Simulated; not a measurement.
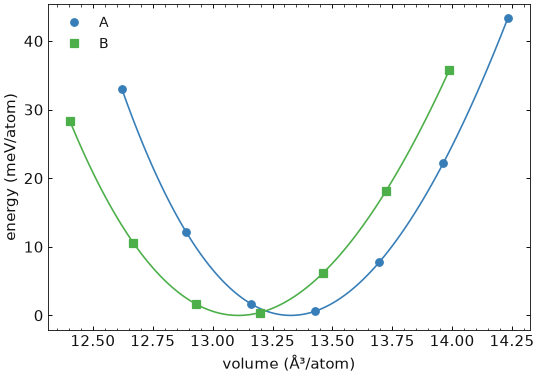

The figure compares two calculations of the energy against volume, each curve from its own zero. The first is for AlIr, space group Pm-3m (No. 221).

The cell holds 2 atoms.

Calculation: plane-wave DFT, no spin polarisation; energies at scaled volumes of the given cell, shape and fractions fixed, counted from the fit's minimum, third-order Birch-Murnaghan fit. Level: PBE0.

- k mesh: 6×6×6
- occupations: Fermi–Dirac
- smearing width: 0.05 eV
- potentials: built-in PAW
- wave cutoff: 420 eV
- density cutoff: 1680 eV

In the second, Ir is replaced by Rh on all its sites, which gives AlRh in the same structure.

### Which of A and B is the second calculation, and what did the change do?

B. The equilibrium volume falls from 13.33 to 13.11 Å³/atom (−1.7 %) and the bulk modulus falls from 256 to 218 GPa (−15 %).

For both, limits of the calculation: coarse k mesh.

V0 and the bulk modulus come from third-order Birch–Murnaghan fits.

Cost: of two timed runs behind this (PBE0 equation of state; inputs of 2 atoms), the shorter needed 72 s of wall time and the longer 3 min, on 2 threads of AMD EPYC 7R13 (Zen 3). The hosts were shared with other jobs. The program was a development build.
